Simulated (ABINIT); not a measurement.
**Geometry relaxation of Ta2C (part 1 of 3)**

- system: Ta2C (P-3m1, 3 atoms in the cell)
- method: Kohn-Sham DFT of a periodic cell, LDA, JTH PAW LDA v2.0, no spin polarisation (ABINIT 10.8.3)

The structure derives from an entry of the Crystallography Open Database.

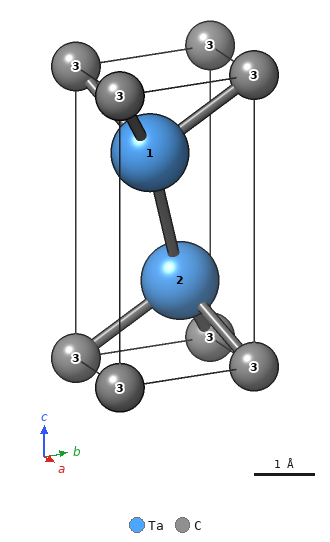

Figure 1. The input geometry (ball-and-stick view of the cell of the calculation, seen slightly off an axis; atoms are numbered from 1 in the order of the input). Near neighbours in the crystal (not all of them lie inside the picture): Ta has 3 C at 2.18 Å and 12 Ta at 3.04 to 3.11 Å; C has 6 Ta at 2.18 Å.

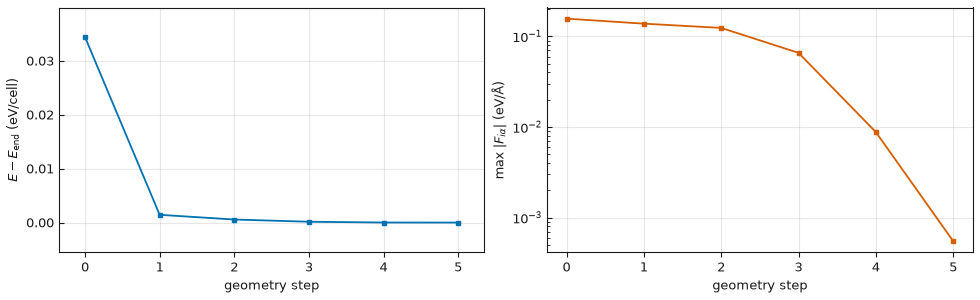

Figure 2. Progress of the relaxation, step by step (steps are counted from 0).

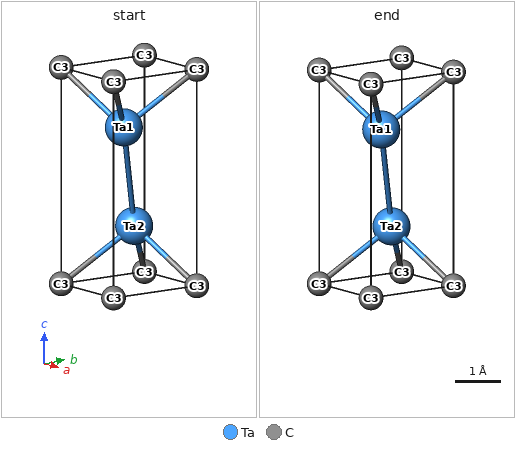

Figure 3. Before (left) and after (right) the relaxation, at one scale (ball-and-stick view of the cell of the calculation, seen slightly off an axis). The energy falls by 34.4 meV per cell of the calculation in 5 geometry steps. Largest force component: 0.16 eV/Å at the start, 0.00055 eV/Å at the end. The largest moves relative to the cell, 0.004 Å, are those of Ta1 and Ta2. C stays in place. The volume changes by −3.1 %, with a = b 3.106 → 3.077 Å (−0.9 %), c 4.946 → 4.887 Å (−1.2 %). Distances before and after: Ta1–Ta2 3.039 → 2.998 Å, Ta1–Ta1 3.106 → 3.077 Å, Ta1–C3 2.184 → 2.164 Å. The space group stays P-3m1 (No. 164). (Atoms are counted from 1 in the order of the input.)

These pictures come from the run below.

## Input file
```
pp_dirpath "./"
pseudos "Ta.LDA_PW-JTH.xml, C.LDA_PW-JTH.xml"

acell 3.1059 3.1059 4.9464 Angstrom
rprim
     1.0000000000     0.0000000000     0.0000000000
    -0.5000000000     0.8660254038     0.0000000000
     0.0000000000     0.0000000000     1.0000000000
ntypat 2
znucl 73 6
natom 3
typat 1 1 2
xred
     0.6666666667     0.3333333333     0.7479900000
     0.3333333333     0.6666666667     0.2520100000
     0.0000000000     0.0000000000     0.0000000000
chkprim 0
chksymtnons 0
tolsym 1.0e-6

ecut 19.0
pawecutdg 38.0
pawovlp -1

kptopt 1
ngkpt 10 10 6
nshiftk 1
shiftk 0.0 0.0 0.0

ixc 7

nband 19
occopt 3
tsmear 0.05 eV

nstep 100
tolvrs 1.0e-9

iomode 3
prtwf 0
prtden 0
prteig 0
prtebands 0
enunit 2

ionmov 2
ntime 60
tolmxf 0.0005
optcell 2
dilatmx 1.08
ecutsm 0.5
```

Launch command:
```bash
abinit run.abi > log 2>&1
```

## What the program printed
```
.Version 10.8.3 of ABINIT
 Symmetries : space group P-3 m 1 (#164); Bravais hP (primitive hexag.)
================================================================================
 Values of the parameters that define the memory need of the present run
     intxc =       0    ionmov =       2      iscf =      17    lmnmax =      18
     lnmax =       6     mgfft =      40  mpssoang =       3    mqgrid =    3001
     natom =       3  nloc_mem =       2    nspden =       1   nspinor =       1
    nsppol =       1      nsym =      12    n1xccc =       1    ntypat =       2
    occopt =       3   xclevel =       1
       mpw =        1402          nfft =       29160          nkpt =          72
 PAW method is used; the additional fine FFT grid is defined by:
   mgfftf=        60    nfftf =     77760
================================================================================
================================================================================

--------------------------------------------------------------------------------
------------- Echo of variables that govern the present computation ------------
--------------------------------------------------------------------------------
 -outvars: echo values of preprocessed input variables --------
            acell      5.8693003745E+00  5.8693003745E+00  9.3473413092E+00 Bohr
              amu      1.80947900E+02  1.20110000E+01
          chkprim           0
      chksymtnons           0
          dilatmx      1.08000000E+00
             ecut      1.90000000E+01 Hartree
           ecutsm      5.00000000E-01 Hartree
           enunit           2
           ionmov           2
                       outvar_i_n : Printing only first  50 k-points.
              ixc           7
                       outvar_i_n : Printing only first  50 k-points.
         kptrlatt       10    0    0      0   10    0      0    0    6
          kptrlen      5.60840479E+01
            natom           3
            nband          19
            ngfft          27      27      40
          ngfftdg          36      36      60
             nkpt          72
            nstep         100
             nsym          12
            ntime          60
           ntypat           2
                       prtocc : prtvol=0, do not print more k-points.
           occopt           3
          optcell           2
        pawecutdg      3.80000000E+01 Hartree
          pawovlp     -1.0000000000E+00
           prtden           0
        prtebands           0
           prteig           0
            prtwf           0
            rprim      1.0000000000E+00  0.0000000000E+00  0.0000000000E+00
                      -5.0000000000E-01  8.6602540380E-01  0.0000000000E+00
                       0.0000000000E+00  0.0000000000E+00  1.0000000000E+00
          spgroup         164
           tolmxf      5.00000000E-04
           tolsym      1.00000000E-06
           tolvrs      1.00000000E-09
           tsmear      1.83746611E-03 Hartree
            typat      1  1  2
           useylm           1
                       outvars : Printing only first  50 k-points.
           xangst      1.5529500000E+00  8.9659610055E-01  3.6998577360E+00
                      -3.3163956572E-16  1.7931922011E+00  1.2465422640E+00
                       0.0000000000E+00  0.0000000000E+00  0.0000000000E+00
            xcart      2.9346501872E+00  1.6943210756E+00  6.9917178259E+00
                      -6.2670795173E-16  3.3886421512E+00  2.3556234833E+00
                       0.0000000000E+00  0.0000000000E+00  0.0000000000E+00
             xred      6.6666666667E-01  3.3333333333E-01  7.4799000000E-01
                       3.3333333333E-01  6.6666666667E-01  2.5201000000E-01
                       0.0000000000E+00  0.0000000000E+00  0.0000000000E+00
            znucl       73.00000    6.00000

================================================================================

 chkinp: Checking input parameters for consistency.

================================================================================
== DATASET  1 ==================================================================

--- !DatasetInfo
iteration_state: {dtset: 1, }
dimensions: {natom: 3, nkpt: 72, mband: 19, nsppol: 1, nspinor: 1, nspden: 1, mpw: 1402, }
cutoff_energies: {ecut:  19.0, pawecutdg:  38.0, }
electrons: {nelect:   3.00000000E+01, charge:   0.00000000E+00, occopt:   3.00000000E+00, tsmear:   1.83746611E-03, }
meta: {optdriver: 0, ionmov: 2, optcell: 2, iscf: 17, paral_kgb: 0, }
...

 Exchange-correlation functional for the present dataset will be:
  LDA: Perdew-Wang 92 LSD fit to Ceperley-Alder data - ixc=7
  J.P.Perdew and Y.Wang, PRB 45, 13244 (1992)

 Real(R)+Recip(G) space primitive vectors, cartesian coordinates (Bohr,Bohr^-1):
 R(1)=  5.8693004  0.0000000  0.0000000  G(1)=  0.1703781  0.0983678  0.0000000
 R(2)= -2.9346502  5.0829632  0.0000000  G(2)=  0.0000000  0.1967356  0.0000000
 R(3)=  0.0000000  0.0000000  9.3473413  G(3)=  0.0000000  0.0000000  0.1069823
 Unit cell volume ucvol=  2.7886333E+02 bohr^3
 Angles (23,13,12)=  9.00000000E+01  9.00000000E+01  1.20000000E+02 degrees

 Coarse grid specifications (used for wave-functions):

 getcut: wavevector=  0.0000  0.0000  0.0000  ngfft=  27  27  40
         ecut(hartree)=     22.162   => boxcut(ratio)=   2.01932

 Fine grid specifications (used for densities):

 getcut: wavevector=  0.0000  0.0000  0.0000  ngfft=  36  36  60
         ecut(hartree)=     44.323   => boxcut(ratio)=   2.04661

--- Pseudopotential description ------------------------------------------------
- pspini: atom type   1  psp file is ./Ta.LDA_PW-JTH.xml
 Pseudopotential format is: paw10
 basis_size (lnmax)=  6 (lmn_size= 18), orbitals=   0   0   1   1   2   2
 Spheres core radius: rc_sph= 2.41973345
 Shapefunction is SIN type: shapef(r)=[sin(pi*r/rshp)/(pi*r/rshp)]**2
 Radius for shape functions =  2.11065461
 Compensation charge density is not taken into account in XC energy/potential

- pspini: atom type   2  psp file is ./C.LDA_PW-JTH.xml
 Pseudopotential format is: paw10
 basis_size (lnmax)=  4 (lmn_size=  8), orbitals=   0   0   1   1
 Spheres core radius: rc_sph= 1.50736703
 Shapefunction is SIN type: shapef(r)=[sin(pi*r/rshp)/(pi*r/rshp)]**2
 Radius for shape functions =  1.30052589
 Compensation charge density is not taken into account in XC energy/potential

   4.67203486E+03                                ecore*ucvol(ha*bohr**3)
--------------------------------------------------------------------------------

================================================================================

=== [ionmov= 2] Broyden-Fletcher-Goldfarb-Shanno method (forces)
================================================================================

--- Iteration: ( 1/60) Internal Cycle: (1/1)
--------------------------------------------------------------------------------

---SELF-CONSISTENT-FIELD CONVERGENCE--------------------------------------------

--- !BeginCycle
iteration_state: {dtset: 1, itime: 1, icycle: 1, }
solver: {iscf: 17, nstep: 100, nline: 4, wfoptalg: 10, }
tolerances: {tolvrs: 1.00E-09, }
...

     iter   Etot(hartree)      deltaE(h)  residm     nres2
 ETOT  1  -121.99336903940    -1.220E+02 5.717E+00 4.969E+00
 ETOT  2  -124.34460654925    -2.351E+00 1.072E-01 4.496E+00
 ETOT  3  -124.32900553716     1.560E-02 3.087E-02 6.823E-01
 ETOT  4  -124.33310744562    -4.102E-03 7.173E-03 1.032E+00
 ETOT  5  -124.32826021396     4.847E-03 6.954E-03 1.063E-02
 ETOT  6  -124.32911448020    -8.543E-04 2.589E-03 2.652E-02
 ETOT  7  -124.32902820086     8.628E-05 3.597E-03 1.047E-03
 ETOT  8  -124.32903059758    -2.397E-06 3.660E-03 5.290E-04
 ETOT  9  -124.32902959578     1.002E-06 1.005E-03 1.470E-04
 ETOT 10  -124.32902926067     3.351E-07 7.745E-04 1.058E-05
 ETOT 11  -124.32902924102     1.965E-08 5.426E-04 1.066E-07
 ETOT 12  -124.32902924123    -2.078E-10 4.779E-04 5.181E-09
 ETOT 13  -124.32902924123     5.301E-12 6.073E-04 3.098E-10

 At SCF step   13       nres2   =  3.10E-10 < tolvrs=  1.00E-09 =>converged.

 Cartesian components of stress tensor (hartree/bohr^3)
  sigma(1 1)=  2.80369321E-04  sigma(3 2)=  0.00000000E+00
  sigma(2 2)=  2.80369319E-04  sigma(3 1)=  0.00000000E+00
  sigma(3 3)=  3.15835042E-04  sigma(2 1)=  0.00000000E+00

--- !ResultsGS
iteration_state: {dtset: 1, itime: 1, icycle: 1, }
comment   : Summary of ground state results
lattice_vectors:
- [  5.8693004,   0.0000000,   0.0000000, ]
- [ -2.9346502,   5.0829632,   0.0000000, ]
- [  0.0000000,   0.0000000,   9.3473413, ]
lattice_lengths: [   5.86930,    5.86930,    9.34734, ]
lattice_angles: [ 90.000,  90.000, 120.000, ] # degrees, (23, 13, 12)
lattice_volume:   2.7886333E+02
convergence: {deltae:  5.301E-12, res2:  3.098E-10, residm:  6.073E-04, diffor: null, }
etotal    :  -1.24329029E+02
entropy   :   0.00000000E+00
fermie    :   9.85322648E-02
cartesian_stress_tensor: # hartree/bohr^3
- [  2.80369321E-04,   0.00000000E+00,   0.00000000E+00, ]
- [  0.00000000E+00,   2.80369319E-04,   0.00000000E+00, ]
- [  0.00000000E+00,   0.00000000E+00,   3.15835042E-04, ]
pressure_GPa:  -8.5966E+00
xred      :
- [  6.6667E-01,   3.3333E-01,   7.4799E-01, Ta]
- [  3.3333E-01,   6.6667E-01,   2.5201E-01, Ta]
- [  0.0000E+00,   0.0000E+00,   0.0000E+00,  C]
cartesian_forces: # hartree/bohr
- [  3.36429620E-28,   4.06133439E-28,   3.05736836E-03, ]
- [ -3.97598642E-28,  -1.76579756E-29,  -3.05736836E-03, ]
- [  6.11690219E-29,  -3.88475464E-28,  -2.89120579E-19, ]
force_length_stats: {min:   2.89120579E-19, max:   3.05736836E-03, mean:   2.03824557E-03, }
...

 Integrated electronic density in atomic spheres:
 ------------------------------------------------
 Atom  Sphere_radius  Integrated_density
    1        2.41973         10.65981918
    2        2.41973         10.65981918
    3        1.50737          2.51474530

---OUTPUT-----------------------------------------------------------------------

 Cartesian coordinates (xcart) [bohr]
  2.93465018722849E+00  1.69432107560420E+00  6.99171782586122E+00
 -6.26707951727793E-16  3.38864215120840E+00  2.35562348332904E+00
  0.00000000000000E+00  0.00000000000000E+00  0.00000000000000E+00
 Reduced coordinates (xred)
  6.66666666666667E-01  3.33333333333333E-01  7.47990000000000E-01
  3.33333333333333E-01  6.66666666666667E-01  2.52010000000000E-01
  0.00000000000000E+00  0.00000000000000E+00  0.00000000000000E+00
 Cartesian forces (fcart) [Ha/bohr]; max,rms= 3.05737E-03 1.44126E-03 (free atoms)
  3.36429620397912E-28  4.06133439420180E-28  3.05736836017390E-03
 -3.97598642288441E-28 -1.76579756269644E-29 -3.05736836017390E-03
  6.11690218905294E-29 -3.88475463793216E-28 -2.89120579329468E-19
 Gradient of E wrt nuclear positions in reduced coordinates (gred)
 -1.97460649697988E-27 -1.07705808926175E-27 -2.85782655704648E-02
  2.33362586006714E-27 -1.07705808926175E-27  2.85782655704648E-02
 -3.59019363087252E-28  2.15411617852351E-27  2.70250873450335E-18
 Scale of Primitive Cell (acell) [bohr]
  5.86930037445698E+00  5.86930037445698E+00  9.34734130919025E+00
 Real space primitive translations (rprimd) [bohr]
  5.86930037445698E+00  0.00000000000000E+00  0.00000000000000E+00
 -2.93465018722849E+00  5.08296322681260E+00  0.00000000000000E+00
  0.00000000000000E+00  0.00000000000000E+00  9.34734130919025E+00
 Unitary Cell Volume (ucvol) [Bohr^3]=  2.78863327136654E+02
 Angles (23,13,12)= [degrees]
  9.00000000000000E+01  9.00000000000000E+01  1.19999999999554E+02
 Lengths [Bohr]
  5.86930037445698E+00  5.86930037453608E+00  9.34734130919025E+00
 Stress tensor in cartesian coordinates (strten) [Ha/bohr^3]
  2.80369320952052E-04  0.00000000000000E+00  0.00000000000000E+00
  0.00000000000000E+00  2.80369318782864E-04  0.00000000000000E+00
  0.00000000000000E+00  0.00000000000000E+00  3.15835042480596E-04
 Total energy (etotal) [Ha]= -1.24329029241225E+02

--- Iteration: ( 2/60) Internal Cycle: (1/1)
--------------------------------------------------------------------------------

---SELF-CONSISTENT-FIELD CONVERGENCE--------------------------------------------

--- !BeginCycle
iteration_state: {dtset: 1, itime: 2, icycle: 1, }
solver: {iscf: 17, nstep: 100, nline: 4, wfoptalg: 10, }
tolerances: {tolvrs: 1.00E-09, }
...
```
